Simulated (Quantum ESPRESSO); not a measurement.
# Energy of TaRu along an even scaling of the cell

System: TaRu (2 atoms in the cell).
Method: Kohn-Sham DFT of a periodic cell, PBE, SSSP 1.3 efficiency PBE, no spin polarisation (Quantum ESPRESSO 7.5).

The 7 runs differ only in the geometry, by an even scaling of the cell at fixed fractional positions. The structure derives from an entry of the Crystallography Open Database.

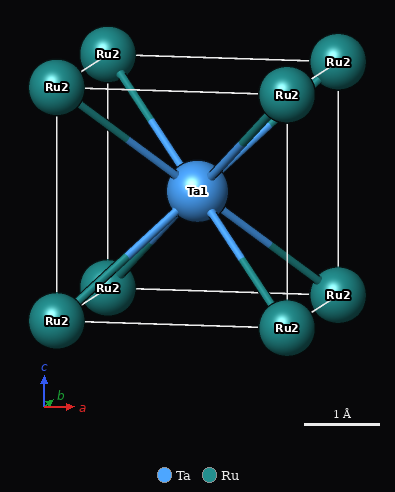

Figure 1. The structure of run 4 (ball-and-stick view of the cell of the calculation, seen slightly off an axis; atoms are numbered from 1 in the order of the input).

## Input of run 4
```
&CONTROL
  calculation = 'scf'
  prefix = 'pwscf'
  outdir = './tmp'
  pseudo_dir = './pseudo'
  tprnfor = .true.
  tstress = .true.
  disk_io = 'nowf'
/
&SYSTEM
  ibrav = 0
  nat = 2
  ntyp = 2
  ecutwfc = 60
  ecutrho = 440
  nbnd = 22
  occupations = 'smearing'
  smearing = 'fd'
  degauss = 0.00367493
/
&ELECTRONS
  conv_thr = 4d-10
  electron_maxstep = 120
  mixing_beta = 0.5
/
ATOMIC_SPECIES
Ta   180.9479 Ta_pbe_v1.uspp.F.UPF
Ru   101.0700 Ru_ONCV_PBE-1.0.oncvpsp.upf
CELL_PARAMETERS angstrom
   3.1870000000    0.0000000000    0.0000000000
   0.0000000000    3.1870000000    0.0000000000
   0.0000000000    0.0000000000    3.1870000000
ATOMIC_POSITIONS crystal
Ta     0.5000000000    0.5000000000    0.5000000000
Ru     0.0000000000    0.0000000000    0.0000000000
K_POINTS automatic
8 8 8 0 0 0
```

Command:
```bash
OMP_NUM_THREADS=1 pw.x -in pw.in > pw.out
```

Run 3 differs from it as follows:
```diff
-   3.1870000000    0.0000000000    0.0000000000
-   0.0000000000    3.1870000000    0.0000000000
-   0.0000000000    0.0000000000    3.1870000000
+   3.1656100938    0.0000000000    0.0000000000
+   0.0000000000    3.1656100938    0.0000000000
+   0.0000000000    0.0000000000    3.1656100938
```

## Results, with one run withheld

```csv
run,volume per atom (Å³),"free energy per atom, from the lowest run given (meV)",pressure (GPa)
1,15.214,30.06,13.77
2,15.538,8.48,7.52
3,15.861,?,?
4,16.185,0.00,−3.12
5,16.509,10.77,−7.63
6,16.833,30.19,−11.68
7,17.156,57.38,−15.32
```

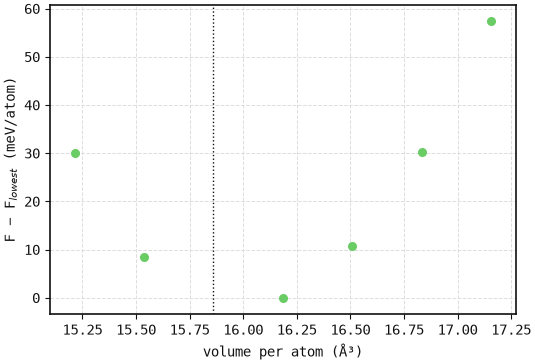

Figure 2. Free energy per atom of the runs given; the dotted line marks run 3.

What should run 3 give?

A cubic polynomial in V^(−2/3) (the Birch–Murnaghan form), fitted to the 6 runs given, misses them by at most 0.02 meV per atom. With x = V^(−2/3) − 0.15610 Å⁻², it reads F = 0.58458 − 3352.3 x + 1.132e+06 x² + 9.6058e+05 x³ (meV per atom). At run 3 it gives −1.11 meV per atom, and the run itself gives −1.13. The slope of the fit gives a pressure −dF/dV of 2.02 GPa there, and the run prints 1.91 GPa. The two needn't agree exactly: the fit is approximate, and the printed stress carries an error of its own. The fit has its minimum at 15.987 Å³ per atom, where V d²F/dV² gives 251 GPa: the bulk modulus at this level, since symmetry fixes the shape and the positions.

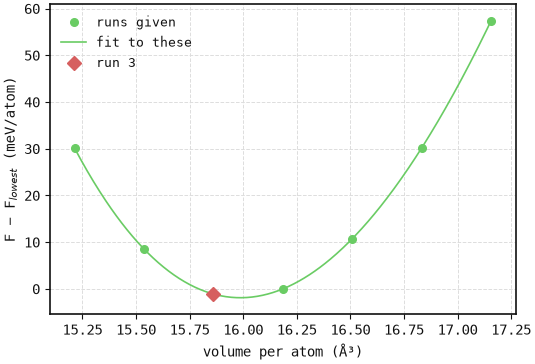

Figure 3. The fit and the withheld run.

## Some lines of the output (run 3)
```
[...]
     total energy              =    -330.24952770 Ry
     total energy              =    -330.14232734 Ry
     total energy              =    -330.46475294 Ry
     total energy              =    -330.46789781 Ry
     total energy              =    -330.46870156 Ry
     total energy              =    -330.46873968 Ry
     total energy              =    -330.46874623 Ry
     total energy              =    -330.46874622 Ry
     total energy              =    -330.46874627 Ry
     the Fermi energy is    21.7746 ev
!    total energy              =    -330.46874627 Ry
     The total energy is F=E-TS. E is the sum of the following terms:
     Computing stress (Cartesian axis) and pressure
          total   stress  (Ry/bohr**3)                   (kbar)     P=       19.15
```

Notes on the run: negative rho. Spin–orbit coupling is left out, which matters for Ta.

Time and hardware: 7 timed runs behind this (PBE single point; inputs of 2 atoms) needed 20 to 24 s of wall time each (median 22 s), on one thread of Arm Neoverse V2. The hosts were shared with other jobs, which can slow a run.
